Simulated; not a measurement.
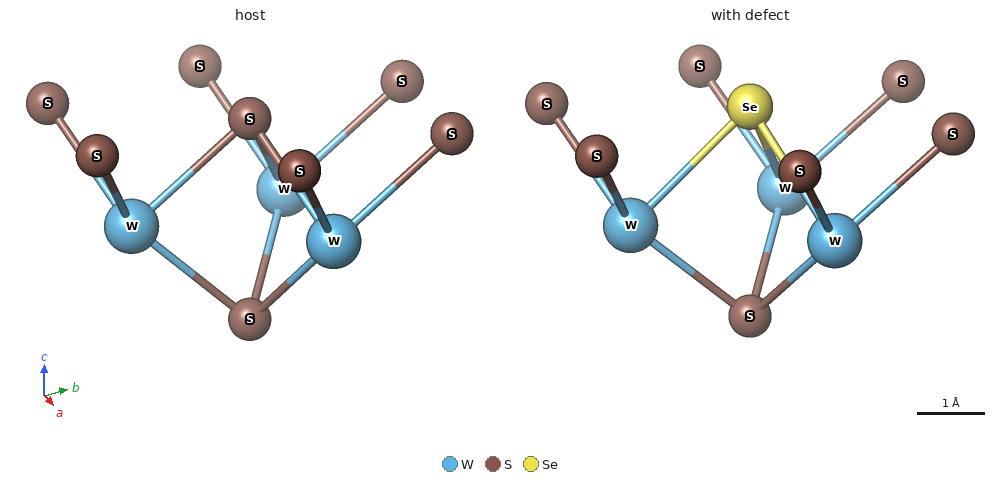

Left: perfect WS₂. Right: the same region with one point defect, after relaxing the atoms in a supercell of 39 sites. A ball-and-stick model of the atoms within 3.3 Å of one point, seen slightly off an axis.

All numbers below come from an electronic-structure code, DFT PBE, scalar-relativistic, plane waves, PAW. (plane-wave cutoff 420 eV; k-point mesh 2 × 2 × 2; occupations gaussian; smearing width 0.01 eV; mesh shifted by (0.5, 0.5, 0.5); collinear spin) The cell is small and the k-mesh coarse, so the numbers are rough. A uniform background neutralises the charged cell. The axes drawn are those of the host's conventional cell.

> Which defect is it?

A sulfur atom is replaced by selenium.

The charge state of the cell is +1.

> What does the relaxation do around it?

In the host the S atom has 3 W at 2.42 Å; the Se atom ends with 3 W at 2.55 Å. Of the host's atoms, a sulfur atom moves furthest from its site, by 0.06 Å. The Se atom itself moves about 0.19 Å from where it was put, the exact value depending on how a shift of the host is counted.

Wall time of the runs with 39 atoms in the input, where recorded: PBE single point, 8.5 s on 4 threads of Intel Xeon 6975P-C (Granite Rapids); PBE relaxation, 6.5 min on 4 threads of Arm Neoverse V2. The times give a sense of scale, and aren't a controlled comparison. The machines were shared with other jobs. The program was a development build.
